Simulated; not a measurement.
**Single-point calculation, with input and output: W2HS6 (part 2 of 2)**

Continued. System: W2HS6 (slab, 9 atoms in the cell). Method: DFT, PBEsol, plane waves, PAW, spin-polarised; cutoff 420 eV, 9×9×1 k-mesh, Gaussian smearing of 0.05 eV, collinear spins. The structure derives from a Materials Project entry.

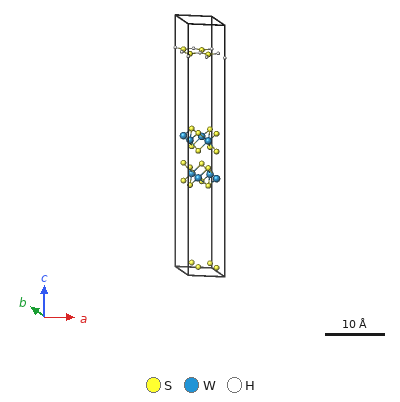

Fig. 1: The structure as given in the input (ball-and-stick view of the 2 × 2 repeat of the cell, with the vacuum cut short, seen slightly off an axis). An atom can appear more than once, as a periodic image.

**Log, continued**
```
SCF iter  39: F=—  HF=-25840.036218 eV  |F-HF|=—  |Δ(HF+E_count)|=   3.27e-3  Δρ=9.61e-4 (↑9.61e-4 ↓7.91e-4)  dr2=3.98e-1  dr2_m=1.55e-3  M=1.124 μB ∫|m|=1.135 μB  β_m=0.23  ethr=1.05e-4  p=0.000 e·Å  D=5.09e-5 V/Å  ΔV_dip=-0.00 eV  dr2_dipole=7.46e-1  V_vac-E_F(+/−)=6.68/6.69 eV  ⟨swp⟩=3.4  Hψ=1874  notcnv=0  defer=2
SCF iter  40: F=—  HF=-25840.044474 eV  |F-HF|=—  |Δ(HF+E_count)|=   8.26e-3  Δρ=1.10e-3 (↑4.52e-4 ↓1.10e-3)  dr2=2.14e-1  dr2_m=1.51e-3  M=1.116 μB ∫|m|=1.125 μB  β_m=0.19  ethr=1.05e-4  p=0.001 e·Å  D=5.52e-4 V/Å  ΔV_dip=-0.03 eV  dr2_dipole=3.39e-1  V_vac-E_F(+/−)=6.80/6.84 eV  ⟨swp⟩=3.4  Hψ=1924  notcnv=0  defer=7
SCF iter  41: F=—  HF=-25840.031603 eV  |F-HF|=—  |Δ(HF+E_count)|=   1.29e-2  Δρ=1.03e-3 (↑5.06e-4 ↓1.03e-3)  dr2=1.07e-1  dr2_m=2.05e-3  M=1.098 μB ∫|m|=1.106 μB  β_m=0.03  ethr=1.05e-4  p=0.001 e·Å  D=3.45e-4 V/Å  ΔV_dip=-0.02 eV  dr2_dipole=1.68e-1  V_vac-E_F(+/−)=6.81/6.83 eV  ⟨swp⟩=2.7  Hψ=1855  notcnv=0  defer=5
SCF iter  42: F=—  HF=-25840.036611 eV  |F-HF|=—  |Δ(HF+E_count)|=   5.01e-3  Δρ=7.44e-4 (↑3.65e-4 ↓7.44e-4)  dr2=1.49e-1  dr2_m=7.45e-4  M=1.072 μB ∫|m|=1.081 μB  β_m=0.13  ethr=1.05e-4  p=-0.004 e·Å  D=-1.49e-3 V/Å  ΔV_dip=0.08 eV  dr2_dipole=2.38e-1  V_vac-E_F(+/−)=6.84/6.75 eV  ⟨swp⟩=2.0  Hψ=1807  notcnv=0
SCF iter  43: F=—  HF=-25840.032859 eV  |F-HF|=—  |Δ(HF+E_count)|=   3.75e-3  Δρ=3.63e-4 (↑3.19e-4 ↓3.63e-4)  dr2=2.87e-2  dr2_m=3.01e-4  M=1.110 μB ∫|m|=1.120 μB  β_m=0.25  ethr=1.05e-4  p=-0.004 e·Å  D=-1.43e-3 V/Å  ΔV_dip=0.08 eV  dr2_dipole=7.88e-3  V_vac-E_F(+/−)=6.78/6.70 eV  ⟨swp⟩=2.1  Hψ=1790  notcnv=0
SCF iter  44: F=—  HF=-25840.031756 eV  |F-HF|=—  |Δ(HF+E_count)|=   1.10e-3  Δρ=3.30e-4 (↑1.95e-4 ↓3.30e-4)  dr2=2.12e-2  dr2_m=1.97e-4  M=1.107 μB ∫|m|=1.117 μB  β_m=0.05  ethr=4.42e-5  p=-0.003 e·Å  D=-1.23e-3 V/Å  ΔV_dip=0.07 eV  dr2_dipole=5.34e-4  V_vac-E_F(+/−)=6.77/6.70 eV  ⟨swp⟩=2.0  Hψ=1784  notcnv=0
SCF iter  45: F=—  HF=-25840.027993 eV  |F-HF|=—  |Δ(HF+E_count)|=   3.76e-3  Δρ=3.34e-4 (↑1.47e-4 ↓3.34e-4)  dr2=2.23e-2  dr2_m=1.73e-4  M=1.105 μB ∫|m|=1.116 μB  β_m=0.15  ethr=3.26e-5  p=-0.003 e·Å  D=-1.15e-3 V/Å  ΔV_dip=0.06 eV  dr2_dipole=1.33e-2  V_vac-E_F(+/−)=6.75/6.68 eV  ⟨swp⟩=2.2  Hψ=1800  notcnv=0  defer=3
SCF iter  46: F=—  HF=-25840.089445 eV  |F-HF|=—  |Δ(HF+E_count)|=   6.15e-2  Δρ=3.55e-3 (↑1.06e-3 ↓3.55e-3)  dr2=5.73e0  dr2_m=1.32e-2  M=0.855 μB ∫|m|=0.870 μB  β_m=0.11  ethr=3.26e-5  p=-0.003 e·Å  D=-1.04e-3 V/Å  ΔV_dip=0.06 eV  dr2_dipole=6.48e-1  V_vac-E_F(+/−)=6.54/6.48 eV  ⟨swp⟩=3.0  Hψ=1849  notcnv=0  defer=5  recentre
SCF iter  47: F=—  HF=-25840.021869 eV  |F-HF|=—  |Δ(HF+E_count)|=   6.76e-2  Δρ=3.69e-4 (↑1.19e-4 ↓3.69e-4)  dr2=2.84e-2  dr2_m=1.92e-4  M=1.093 μB ∫|m|=1.104 μB  β_m=0.21  ethr=3.26e-5  p=-0.003 e·Å  D=-9.60e-4 V/Å  ΔV_dip=0.05 eV  dr2_dipole=5.58e-2  V_vac-E_F(+/−)=6.71/6.66 eV  ⟨swp⟩=2.0  Hψ=1797  notcnv=0
SCF iter  48: F=—  HF=-25840.022972 eV  |F-HF|=—  |Δ(HF+E_count)|=   1.10e-3  Δρ=2.58e-4 (↑1.10e-4 ↓2.58e-4)  dr2=2.14e-2  dr2_m=8.96e-5  M=1.091 μB ∫|m|=1.102 μB  β_m=0.31  ethr=3.26e-5  p=-0.002 e·Å  D=-7.41e-4 V/Å  ΔV_dip=0.04 eV  dr2_dipole=6.37e-3  V_vac-E_F(+/−)=6.69/6.65 eV  ⟨swp⟩=2.0  Hψ=1783  notcnv=0
SCF iter  49: F=—  HF=-25840.022745 eV  |F-HF|=—  |Δ(HF+E_count)|=   2.27e-4  Δρ=1.74e-4 (↑9.79e-5 ↓1.74e-4)  dr2=9.78e-3  dr2_m=3.64e-5  M=1.112 μB ∫|m|=1.123 μB  β_m=0.28  ethr=3.26e-5  p=-0.002 e·Å  D=-8.05e-4 V/Å  ΔV_dip=0.05 eV  dr2_dipole=2.62e-5  V_vac-E_F(+/−)=6.72/6.67 eV  ⟨swp⟩=2.0  Hψ=1784  notcnv=0
SCF iter  50: F=—  HF=-25840.022481 eV  |F-HF|=—  |Δ(HF+E_count)|=   2.63e-4  Δρ=1.54e-4 (↑7.75e-5 ↓1.54e-4)  dr2=9.36e-3  dr2_m=2.39e-5  M=1.113 μB ∫|m|=1.124 μB  β_m=0.29  ethr=1.50e-5  p=-0.002 e·Å  D=-7.55e-4 V/Å  ΔV_dip=0.04 eV  dr2_dipole=1.24e-4  V_vac-E_F(+/−)=6.72/6.67 eV  ⟨swp⟩=2.0  Hψ=1785  notcnv=0
SCF iter  51: F=—  HF=-25840.022455 eV  |F-HF|=—  |Δ(HF+E_count)|=   2.69e-5  Δρ=1.39e-4 (↑5.26e-5 ↓1.39e-4)  dr2=9.23e-3  dr2_m=1.84e-5  M=1.113 μB ∫|m|=1.125 μB  β_m=0.36  ethr=1.44e-5  p=-0.002 e·Å  D=-7.23e-4 V/Å  ΔV_dip=0.04 eV  dr2_dipole=1.79e-4  V_vac-E_F(+/−)=6.72/6.68 eV  ⟨swp⟩=2.0  Hψ=1784  notcnv=0
SCF iter  52: F=—  HF=-25840.022267 eV  |F-HF|=—  |Δ(HF+E_count)|=   1.88e-4  Δρ=1.27e-4 (↑4.38e-5 ↓1.27e-4)  dr2=8.41e-3  dr2_m=1.48e-5  M=1.114 μB ∫|m|=1.125 μB  β_m=0.34  ethr=1.42e-5  p=-0.002 e·Å  D=-7.22e-4 V/Å  ΔV_dip=0.04 eV  dr2_dipole=3.89e-4  V_vac-E_F(+/−)=6.71/6.67 eV  ⟨swp⟩=2.0  Hψ=1784  notcnv=0
SCF iter  53: F=—  HF=-25840.021920 eV  |F-HF|=—  |Δ(HF+E_count)|=   3.46e-4  Δρ=8.41e-5 (↑2.89e-5 ↓8.41e-5)  dr2=3.68e-3  dr2_m=6.42e-6  M=1.111 μB ∫|m|=1.123 μB  β_m=0.31  ethr=1.29e-5  p=-0.002 e·Å  D=-7.18e-4 V/Å  ΔV_dip=0.04 eV  dr2_dipole=1.78e-4  V_vac-E_F(+/−)=6.71/6.67 eV  ⟨swp⟩=2.0  Hψ=1784  notcnv=0
SCF iter  54: F=—  HF=-25840.021859 eV  |F-HF|=—  |Δ(HF+E_count)|=   6.11e-5  Δρ=8.15e-5 (↑3.68e-5 ↓8.15e-5)  dr2=2.48e-3  dr2_m=6.96e-6  M=1.101 μB ∫|m|=1.113 μB  β_m=0.38  ethr=5.67e-6  p=-0.002 e·Å  D=-7.50e-4 V/Å  ΔV_dip=0.04 eV  dr2_dipole=3.08e-4  V_vac-E_F(+/−)=6.70/6.66 eV  ⟨swp⟩=2.0  Hψ=1784  notcnv=0
iter 55 solved again at ethr=8.04e-8 eV; its pass at ethr=3.82e-6 eV (dr2=5.23e-5 eV) is discarded
SCF iter  55: F=—  HF=-25840.021804 eV  |F-HF|=—  |Δ(HF+E_count)|=   5.57e-5  Δρ=2.05e-5 (↑9.76e-6 ↓2.05e-5)  dr2=5.22e-5  dr2_m=6.44e-7  M=1.105 μB ∫|m|=1.117 μB  β_m=0.52  ethr=8.04e-8  p=-0.002 e·Å  D=-7.56e-4 V/Å  ΔV_dip=0.04 eV  dr2_dipole=5.14e-5  V_vac-E_F(+/−)=6.71/6.66 eV  ⟨swp⟩=2.0  Hψ=3568  notcnv=0
SCF iter  56: F=—  HF=-25840.021816 eV  |F-HF|=—  |Δ(HF+E_count)|=   1.22e-5  Δρ=3.65e-5 (↑1.58e-5 ↓3.65e-5)  dr2=5.35e-4  dr2_m=1.31e-6  M=1.104 μB ∫|m|=1.116 μB  β_m=0.40  ethr=8.03e-8  p=-0.002 e·Å  D=-7.63e-4 V/Å  ΔV_dip=0.04 eV  dr2_dipole=9.11e-5  V_vac-E_F(+/−)=6.71/6.66 eV  ⟨swp⟩=2.0  Hψ=1784  notcnv=0  recentre
SCF iter  57: F=—  HF=-25840.021828 eV  |F-HF|=—  |Δ(HF+E_count)|=   1.21e-5  Δρ=4.77e-5 (↑1.92e-5 ↓4.77e-5)  dr2=1.01e-3  dr2_m=2.17e-6  M=1.103 μB ∫|m|=1.115 μB  β_m=0.39  ethr=8.03e-8  p=-0.002 e·Å  D=-7.64e-4 V/Å  ΔV_dip=0.04 eV  dr2_dipole=8.90e-5  V_vac-E_F(+/−)=6.70/6.66 eV  ⟨swp⟩=2.0  Hψ=1784  notcnv=0
SCF iter  58: F=—  HF=-25840.021806 eV  |F-HF|=—  |Δ(HF+E_count)|=   2.20e-5  Δρ=1.34e-5 (↑6.20e-6 ↓1.34e-5)  dr2=8.02e-5  dr2_m=1.82e-7  M=1.105 μB ∫|m|=1.117 μB  β_m=0.54  ethr=8.03e-8  p=-0.002 e·Å  D=-7.62e-4 V/Å  ΔV_dip=0.04 eV  dr2_dipole=2.92e-6  V_vac-E_F(+/−)=6.71/6.66 eV  ⟨swp⟩=2.0  Hψ=1784  notcnv=0
SCF iter  59: F=—  HF=-25840.021804 eV  |F-HF|=—  |Δ(HF+E_count)|=   1.74e-6  Δρ=2.67e-6 (↑1.55e-6 ↓2.67e-6)  dr2=2.12e-6  dr2_m=8.99e-9  M=1.106 μB ∫|m|=1.118 μB  β_m=0.58  ethr=8.03e-8  p=-0.002 e·Å  D=-7.64e-4 V/Å  ΔV_dip=0.04 eV  dr2_dipole=9.29e-9  V_vac-E_F(+/−)=6.71/6.66 eV  ⟨swp⟩=2.0  Hψ=1784  notcnv=0
SCF iter  60: F=—  HF=-25840.021804 eV  |F-HF|=—  |Δ(HF+E_count)|=   2.66e-9  Δρ=2.77e-6 (↑1.14e-6 ↓2.77e-6)  dr2=2.29e-6  dr2_m=7.75e-9  M=1.106 μB ∫|m|=1.118 μB  β_m=0.58  ethr=3.26e-9  p=-0.002 e·Å  D=-7.68e-4 V/Å  ΔV_dip=0.04 eV  dr2_dipole=6.90e-7  V_vac-E_F(+/−)=6.71/6.66 eV  ⟨swp⟩=2.0  Hψ=1784  notcnv=0
SCF iter  61: F=-25840.021804 eV  HF=-25840.021804 eV  |F-HF|=7.48e-8  |Δ(HF+E_count)|=   3.39e-8  Δρ=6.40e-7 (↑4.64e-7 ↓6.40e-7)  dr2=4.42e-8  dr2_m=3.17e-10  M=1.106 μB ∫|m|=1.118 μB  ethr=3.26e-9  p=-0.002 e·Å  D=-7.69e-4 V/Å  ΔV_dip=0.04 eV  dr2_dipole=4.00e-8  V_vac-E_F(+/−)=6.71/6.66 eV  ⟨swp⟩=2.0  Hψ=1784  notcnv=0
SCF 1 converged in 61 iterations: F = -25840.021804 eV  dr2 = 4.42e-8
  Residual-converged pass: ⟨swp⟩=3.6  Hψ=1877  notcnv=0  max |occ|·‖R‖ = 6.6e-6 eV (tolerance 6.7e-6 eV)  dr2=4.79e-8  dr2_m=3.99e-10  dr2_onsite=2.30e-10  max |Δocc| = 1.4e-9
  greatest PAW one-centre occupation: 1.000 electrons in one spin orbital (limit 2), on the W atom at site 2 (counted from 0), in its partial waves of l = 0
```

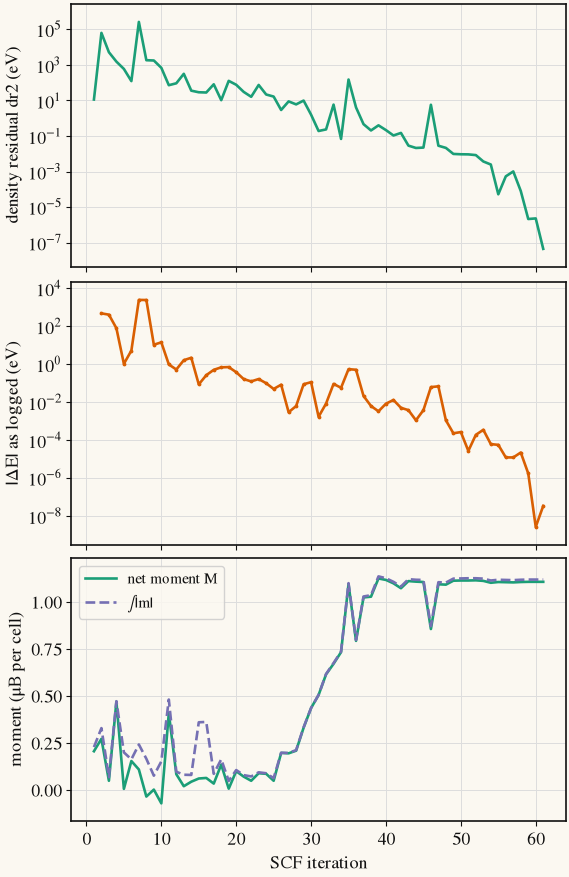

Fig. 2: Convergence of the self-consistent field: density residual dr2, size of the energy change and magnetic moment against the SCF iteration. The residual falls unevenly and jumps up by a factor of two or more 11 times on the way down. The net moment goes from 0.2 to 1.1 μB per cell.

```
the search or the solves at the SCF's close seem to have found levels that the self-consistency loop had missed (the run counts 5). By its estimate they hold under 1e-12 electrons; where the run keeps them, the occupations were computed again with them
SCF converged after 61 iterations
Magnetization: 1.1059 μB (33.0529 up, 31.9471 down)
Absolute magnetization: 1.1167 μB (∫|ρ↑−ρ↓|, with the PAW one-centre terms)
Spin contamination: 0.0043 ħ² per cell (⟨S²⟩ above its minimum at these occupations)
Per-site moments (μB) at R_I (Å): [(0.6649803005434988, 1.2976760677313346), (4.646122759531418e-9, 0.9894324745605564), (-2.0878597723169895e-8, 0.9894324745605564), (1.2742221768440468e-8, 0.9897459140791875), (8.603827999497379e-9, 0.9896409496250888), (-1.2736215259302914e-8, 0.9894069740164884), (1.0748289414781409e-8, 0.9894069740164884), (0.13177152352450655, 0.7492469928753142), (-0.0022038121811149346, 0.7492469928753142)]
Free energy (F): -25840.021804 eV
Harris-Foulkes:  -25840.021804 eV  (|F-HF|=7.48e-8)
Internal energy: -25840.017833 eV  (E = F + TS)
E sigma→0 (E₀):  -25840.019819 eV
Entropy (-TS):   -0.003971 eV (-0.441 meV/atom)
Fermi energy:    -1.488743 eV
Dipole field:    D = -0.000593 V/Å  (p = -0.001592 e·Å, saw-weighted, corrected)
Work function:   Φ+ = 6.7013 eV   Φ− = 6.6677 eV
Levels:          The Fermi level and band energies are counted from a zero that moves with the ramp; work functions are not
--- Per-component energies (eV) ---
  E_band       = -1125.022740
  E_kinetic    = 1547.329651
  E_local      = -138074.260886  (includes V_loc(G=0)·N_el)
  E_nonlocal   = 180.105658
  E_hartree    = 68256.779905
  E_xc         = -1111.468344
  E_vxc        = -1006.876273  (∫ρ·V_xc dr)
  E_paw        = -20377.197641  (= ΣΔE_a)
  E_vpaw       = -284.891723  (= ΣTr[D̂ρ^β])
  E_aug_tail   = -0.000957  (compensation charges beyond the density's cutoff)
  E_efield     = 0.000000  (sawtooth field / dipole correction)
  E_vefield    = 0.018129  (∫n·V_field dr)
  E_ewald      = 63737.879501
  E_core_change = 0.815280  (= ΣΔE_core)
  E_smearing   = -0.003971  (= −TS)
  E_closure    = 0.000000  (closes the sum)
  Σ components = -25840.021804   (vs F -25840.021804, Δ=0.00e0)
--- Forces (eV/Å), atoms counted from 1 ---
  atom   1  S      0.00000000    -0.00000000     0.00025670
  atom   2  S      0.00000000     0.00000000     0.00112239
  atom   3  W      0.00000000    -0.00000000     0.01428003
  atom   4  S     -0.00000000     0.00000000    -0.01308328
  atom   5  S     -0.00000000    -0.00000000     0.00621709
  atom   6  W     -0.00000000     0.00000000    -0.01008061
  atom   7  S      0.00000000    -0.00000000     0.00158268
  atom   8  S      0.00000000     0.00000000     0.00257140
  atom   9  H      0.00000000     0.00000000    -0.00287745
  max |Σ_I F_I| component: 1.11e-5 eV/Å
--- Band table (eV; the first three rows and the last of 24) ---
  k-point 0 ↑: bands = ["-75.6448", "-75.6403", "-39.9606", "-39.9563", "-39.7607", "-39.7607", "-39.7564", "-39.7564", "-16.7406", "-16.6569", "-15.1469", "-15.0789", "-14.9191", "-14.2137", "-8.5299", "-8.1030", "-4.6555", "-4.6555", "-4.6503", "-4.6503", "-4.4630", "-3.7590", "-3.6792", "-3.5010", "-3.3772", "-3.3772", "-3.3597", "-3.3597", "-2.1112", "-1.4963", "-0.1428", "-0.1428", "0.0654", "0.0654", "1.1821", "1.1821", "1.1905", "1.1905", "1.3360", "1.3360", "1.3977", "1.3977"]
  k-point 1 ↑: bands = ["-75.6424", "-75.6380", "-39.9523", "-39.9480", "-39.8065", "-39.8022", "-39.7713", "-39.7670", "-16.5276", "-16.4439", "-14.9959", "-14.9588", "-14.8451", "-14.0663", "-8.2816", "-7.8548", "-5.1778", "-5.1665", "-4.8786", "-4.4481", "-4.4395", "-4.3436", "-3.6978", "-3.6775", "-3.6178", "-3.5229", "-3.2888", "-2.9540", "-2.1595", "-1.7918", "-1.7363", "-0.7180", "-0.3562", "-0.1060", "0.8492", "0.9806", "1.0339", "1.1179", "1.1374", "1.2187", "1.5534", "1.5790"]
  k-point 2 ↑: bands = ["-75.6365", "-75.6321", "-39.9312", "-39.9268", "-39.9208", "-39.9165", "-39.7980", "-39.7937", "-15.9449", "-15.8631", "-14.7702", "-14.6452", "-14.4158", "-13.6554", "-7.7030", "-7.3144", "-6.1886", "-6.1251", "-5.6613", "-5.3648", "-4.3380", "-4.3131", "-4.1449", "-3.9196", "-3.9000", "-3.5231", "-3.2281", "-3.1655", "-3.0847", "-2.5692", "-2.4908", "-2.3624", "-0.8294", "-0.4975", "0.3357", "0.7458", "0.8363", "0.9222", "1.2311", "1.4927", "2.2418", "2.3188"]
  k-point 11 ↓: bands = ["-75.6222", "-75.6177", "-40.0454", "-40.0411", "-40.0074", "-40.0032", "-39.8801", "-39.8758", "-14.0891", "-14.0860", "-14.0229", "-14.0188", "-11.9123", "-11.5579", "-7.7600", "-7.7211", "-7.7000", "-7.2865", "-7.2829", "-6.4474", "-6.3561", "-5.7373", "-5.7340", "-5.1085", "-5.1050", "-4.2930", "-4.1850", "-4.1804", "-3.4970", "-3.4970", "-1.8468", "-1.7615", "-1.1449", "-1.0237", "0.1349", "0.1382", "1.2171", "1.7423", "2.3172", "2.3224", "3.8904", "3.8950"]
```

The run was set up as follows.

**The input**
```yaml
crystal:
  lattice:
    - [3.1458813763, 0.0, 0.0]
    - [-1.5729406882, 2.7244131892, 0.0]
    - [0.0, 0.0, 56.6583027773]
  atoms:
    - { symbol: S, position: [0.6666666667, 0.3333333333, 0.1500221429] }
    - { symbol: S, position: [0.3333333333, 0.6666666667, 0.3987207903] }
    - { symbol: W, position: [0.6666666667, 0.3333333333, 0.4263724766] }
    - { symbol: S, position: [0.3333333333, 0.6666666667, 0.4540446911] }
    - { symbol: S, position: [0.6666666667, 0.3333333333, 0.5103932818] }
    - { symbol: W, position: [0.3333333333, 0.6666666667, 0.5380586228] }
    - { symbol: S, position: [0.6666666667, 0.3333333333, 0.5657086386] }
    - { symbol: S, position: [0.3333333333, 0.6666666667, 0.8060256938] }
    - { symbol: H, position: [0.0, 0.0, 0.8063282362], spin: 1.0 }
basis:
  ecutwfc: 420
  precision: f64
kpoints:
  mp_grid: { grid: [9, 9, 1] }
hamiltonian:
  xc: pbesol
scf:
  occupations: { method: gaussian, width: 0.05 }
  eigensolver: { kind: davidson }
output:
  forces: true
  eigenvalues: true
magnetization:
  spin_polarized: true
efield:
  axis: 3
  dipole_correction: true
  ramp_width: 0.04
```

Run as:
```bash
dft run input.yaml --threads 2 --pin off --max-ram 5120MiB --backend cpu --events-out ev --progress --plain --runs-dir out
```

**Summary**

```csv
quantity,value
outcome,converged
electrons treated,65
free energy,−25840.0218 eV
Fermi energy,−1.489 eV
gap on the k-point mesh,none (metallic)
net moment of the cell,1.11 μB
integrated absolute moment,1.12 μB
largest force (length of the vector),0.014 eV/Å
hardware,"2 threads of Intel Xeon @ 2.50GHz (Skylake/Cascade Lake), 189 GiB of memory available, shared host"
wall time,4 min (CPU time 7.8 min)
peak memory,0.85 GiB
```

**Notes**

Settings noted for this run: scf.eigensolver.kind set to davidson; basis.precision set to f64. Spin–orbit coupling is left out, which matters for W.
